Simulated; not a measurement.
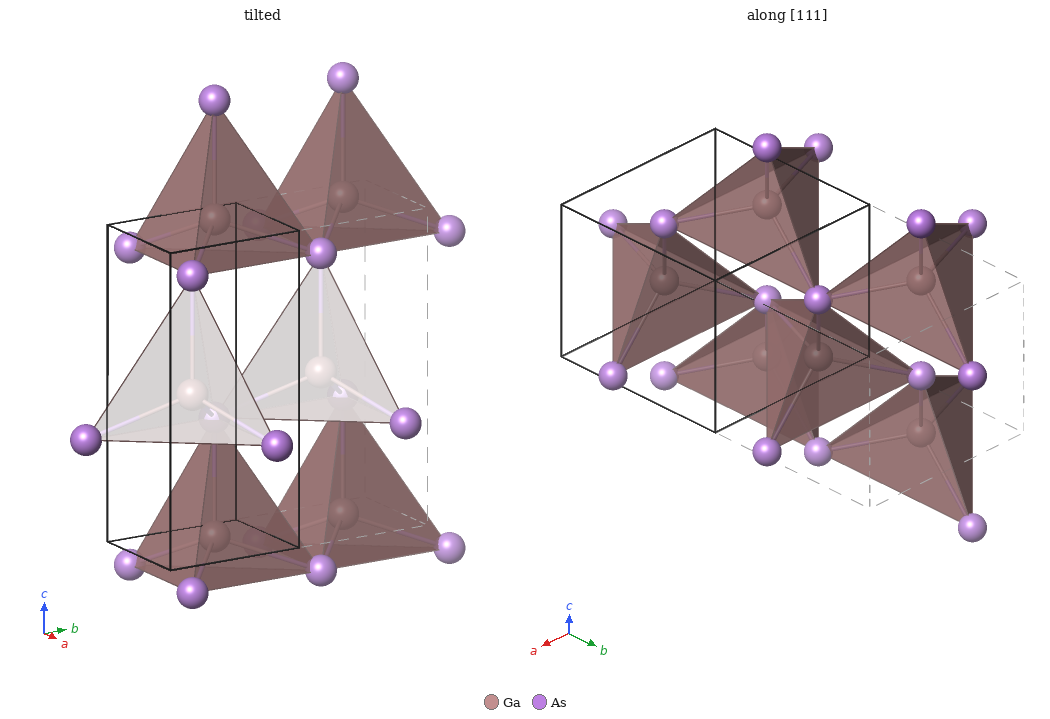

Shown here is a polyhedral view of the crystal, taken slightly off an axis and along [111]. Shown are 1×2×1 repeats of the conventional unit cell, one of them outlined in solid lines. A few atoms beyond the faces are included.

- Chemical formula GaAs.
- The lattice is primitive hexagonal and the space group P6_3mc (No. 186).
- In terms of structure types, this is wurtzite.
- One cell contains 2 Ga, 2 As, 4 atoms in all.
- The polyhedra are GaAs4 tetrahedra; they share corners.
- Ga bonds to four As in a tetrahedral arrangement. Each As atom has four Ga in a tetrahedral arrangement around it.
- The bonds build a three-dimensional framework.

The model was built from a structure listed in the Materials Project. The cell was then strained or its atoms displaced on purpose. It was relaxed at fixed volume with DFT PBE, scalar-relativistic, plane waves, PAW.

At this level of theory the cell isn't at rest (stretched, at -5 GPa), so its distances can differ from those at equilibrium, the more so the softer the solid.

The PBE fixed-volume relaxation behind this (4 atoms in its input) took 58 s of wall time on one thread of Arm Neoverse V1. The command was `dft run input.yaml --threads 1 --pin off --max-ram 2560MiB --backend cpu --events-out ev --progress --plain --runs-dir out`. The host was shared, and the program was a development build.
